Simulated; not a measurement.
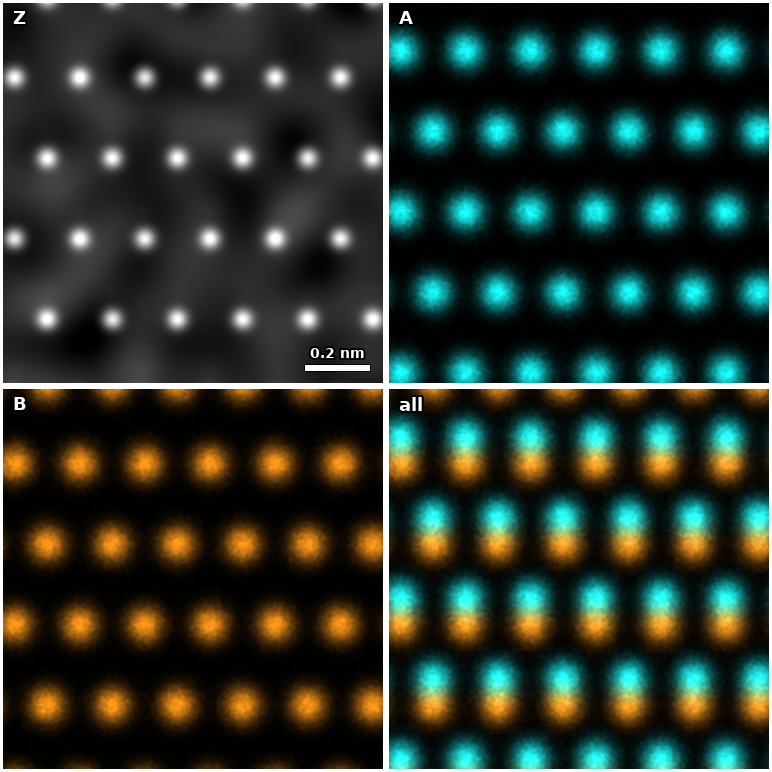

TaN (P-6m2, No. 187) along [101]. Panel Z: The image is simulated as a sum over atoms of Z^1.7, blurred by a 0.52 Å probe (no channelling). The speckle of an amorphous layer was added. The other panels are simulated element maps (the number of atoms of one element along the beam, blurred by 0.9 Å, with counting noise; each on its own scale, no channelling); the last overlays them. Atomic positions: a calculation's input that goes back to an entry of the Crystallography Open Database (an earlier step may have relaxed or displaced it).

```
Ta N
1.0
     2.93800    0.00000    0.00000
    -1.46900    2.54438    0.00000
     0.00000    0.00000    2.88300
Ta N
1 1
Direct
  0.33333 0.66667 0.50000
  0.00000 0.00000 0.00000
```

Which element does each lettered map show?

Answer. A: N, B: Ta. The projected cell (2.06 × 2.74 Å, 112°) holds 2 columns: 1 of Ta and 1 of N. No column is shared by two of the mapped elements.

Timing: the LDA single point behind this (2 atoms in its input) took 28 s of wall time on one thread (processor not recorded). The program was a development build.
